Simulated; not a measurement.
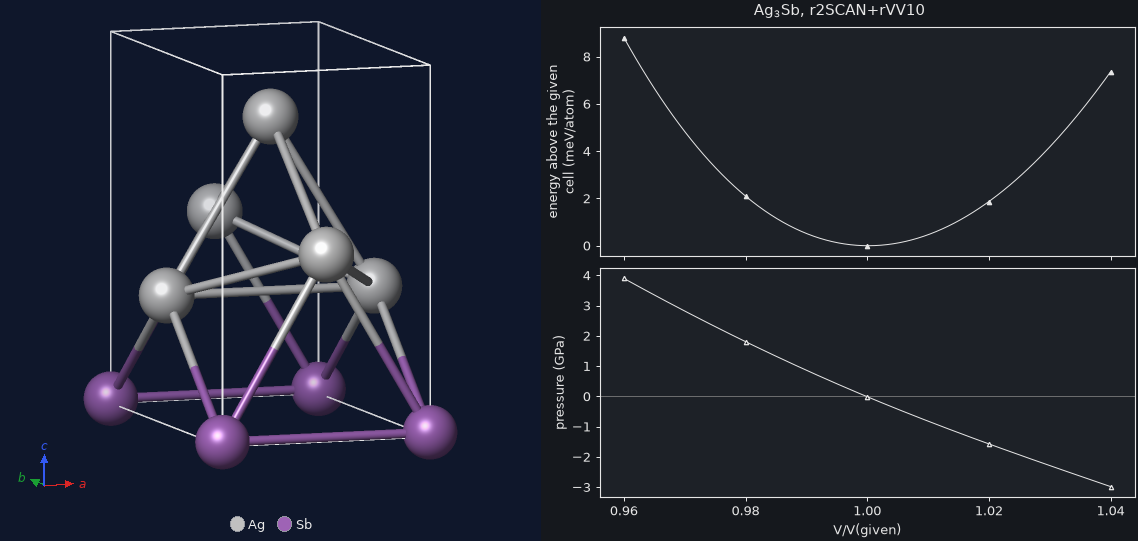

Method: plane-wave density functional theory, PAW datasets, Gaussian smearing 0.05 eV: equation of state, the given zero-pressure cell scaled in volume with shape and atoms relaxed (as far as symmetry leaves them free). Level: r2SCAN with rVV10, no spin polarisation. The state reached is without moments.

exact exchange fraction 0; fraction rule fixed; exchange screening 0 1/Å; wave cutoff 500 eV; k mesh 10×6×6.

Cell as given: a = 3.082 Å, b = 4.758 Å, c = 5.260 Å, α = 90.00°, β = 90.00°, γ = 90.00°; 4 atoms.

Figure. Energy above the given cell and pressure against V/V(given) for Ag₃Sb, space group Pmm2 (No. 25). The conventional cell is drawn beside the plot.

V(given) is 19.28 Å³/atom.

The energy above the given cell is 8.81 meV/atom at V/V(given) 0.96 and 7.36 meV/atom at 1.04; the lowest computed point is at V/V(given) 1.00 (0.00 meV/atom). The pressure falls from 3.90 GPa at V/V(given) 0.96 to −2.98 GPa at 1.04, and changes sign near 1.00. The bulk modulus is 83.7 GPa. The bulk modulus pressure slope is 5.06. The gap on the k mesh is 0 eV.

Caveats: no spin-orbit coupling, which matters for these elements.

Run times: 5 of the runs behind this (inputs of 4 atoms) took 61 to 85 s of wall time each (median 79 s), on 4 threads of Arm Neoverse V1. Launch command: `dft run input.yaml --threads 4 --pin off --max-ram 8192MiB --backend cpu --events-out ev --progress --plain --runs-dir out`. The hosts were shared, so the times are rough. The program was a development build.
